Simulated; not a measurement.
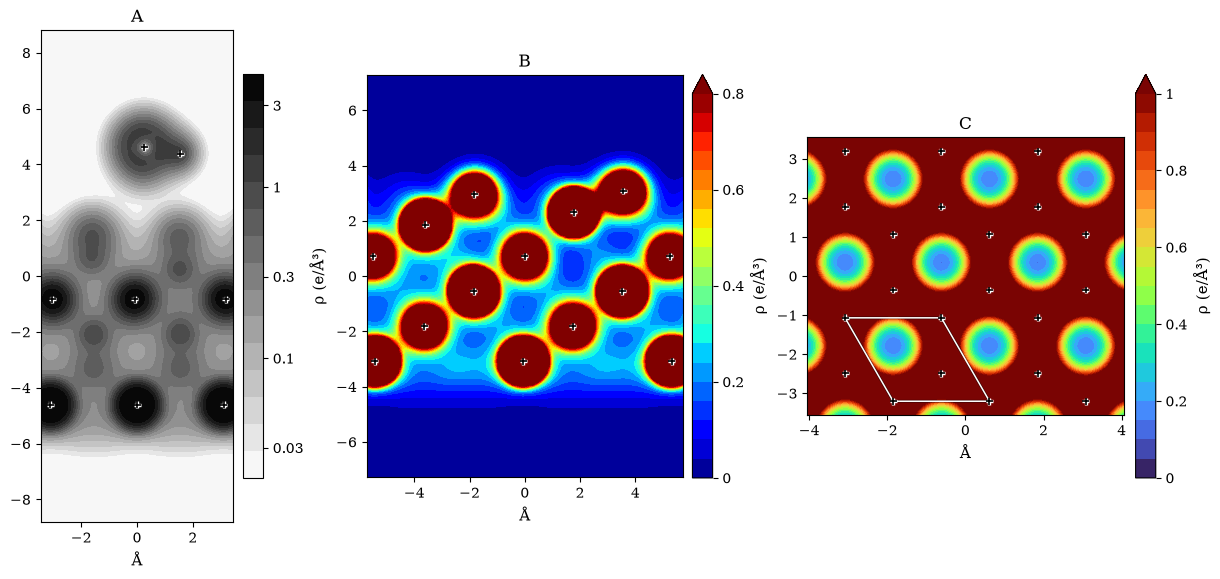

The valence pseudo-density of 3 systems, each on a plane through atoms (crosses mark nuclei in the plane).

These are results of DFT PBE+D3(BJ), scalar-relativistic, plane waves, PAW, not measurements.

System 1: C, the (001) plane of the conventional cell. Space group R-3m.

```cif
data_structure
_symmetry_space_group_name_H-M 'P 1'
_symmetry_Int_Tables_number 1
_cell_length_a 2.4650
_cell_length_b 2.4650
_cell_length_c 10.0457
_cell_angle_alpha 90.000
_cell_angle_beta 90.000
_cell_angle_gamma 120.000
_cell_volume 52.86
loop_
_atom_site_label
_atom_site_type_symbol
_atom_site_fract_x
_atom_site_fract_y
_atom_site_fract_z
_atom_site_occupancy
C1 C 0.00000 0.00000 0.16659 1
C2 C 0.66667 0.33333 0.49992 1
C3 C 0.33333 0.66667 0.83325 1
C4 C 0.66667 0.33333 0.16675 1
C5 C 0.33333 0.66667 0.50008 1
C6 C 0.00000 0.00000 0.83341 1
```

System 2: TaN (slab), the (110) plane of the calculation cell, a cut from vacuum to vacuum. Not relaxed (largest force 1.0 eV/Å).

```cif
data_structure
_symmetry_space_group_name_H-M 'P 1'
_symmetry_Int_Tables_number 1
_cell_length_a 6.2015
_cell_length_b 6.2015
_cell_length_c 26.3558
_cell_angle_alpha 90.000
_cell_angle_beta 90.000
_cell_angle_gamma 120.000
_cell_volume 877.81
loop_
_atom_site_label
_atom_site_type_symbol
_atom_site_fract_x
_atom_site_fract_y
_atom_site_fract_z
_atom_site_occupancy
Ta1 Ta 0.16667 0.33333 0.30354 1
Ta2 Ta 0.16667 0.83333 0.30354 1
Ta3 Ta 0.66667 0.33333 0.30354 1
Ta4 Ta 0.66667 0.83333 0.30354 1
N1 N 0.33333 0.16667 0.35157 1
N2 N 0.33333 0.66667 0.35157 1
N3 N 0.83333 0.16667 0.35157 1
N4 N 0.83333 0.66667 0.35157 1
Ta5 Ta 0.50000 0.50000 0.39960 1
Ta6 Ta 0.50000 0.00000 0.39960 1
Ta7 Ta 0.00000 0.50000 0.39960 1
Ta8 Ta 0.00000 0.00000 0.39960 1
N5 N 0.65500 0.31010 0.44747 1
N6 N 0.67572 0.85471 0.44772 1
N7 N 0.15601 0.31197 0.44768 1
N8 N 0.17911 0.85447 0.44772 1
Ta9 Ta 0.82558 0.65115 0.49115 1
Ta10 Ta 0.82694 0.15230 0.50812 1
Ta11 Ta 0.32529 0.64908 0.49341 1
Ta12 Ta 0.32693 0.15248 0.50833 1
N9 N 0.99681 0.49326 0.53305 1
N10 N 0.99382 0.98669 0.53697 1
N11 N 0.49696 0.49325 0.53292 1
N12 N 0.49352 0.98563 0.53734 1
```

System 3: Ta12H2SN12 (slab), the (010) plane of the calculation cell, a cut from vacuum to vacuum. Relaxed with some atoms or directions held in place (force components of up to 1.1 eV/Å remain).

Q: Which map belongs to which system?

A: Panel A is system 3, Ta12H2SN12: the plane holds Ta, N, S and H. S–H (1.35 Å): the density is about 1.4 e/Å³ at the midpoint. Panel B is system 2, TaN: the plane holds Ta and N. Ta–N (1.95 Å): ρ at the midpoint is about 1.1 e/Å³. Panel C is system 1, C: the plane holds C. C–C (1.42 Å): ρ is about 2 e/Å³ halfway.

Wall times: PBE+D3(BJ) cell relaxation (2 atoms), 23 s on one thread of Intel Xeon Platinum 8375C (Ice Lake); PBE+D3(BJ) single point (24 atoms), 28 s on 4 threads of Intel Xeon Platinum 8259CL (Skylake/Cascade Lake); PBE+D3(BJ) relaxation (27 atoms), 12 min on 4 threads of Intel Xeon Platinum 8259CL (Skylake/Cascade Lake). Launch command of the longest: `dft run input.yaml --threads 4 --pin off --max-ram 10240MiB --backend cpu --events-out ev --progress --plain --runs-dir out`. This isn't a like-for-like benchmark. The hosts were shared, and the program was a development build.
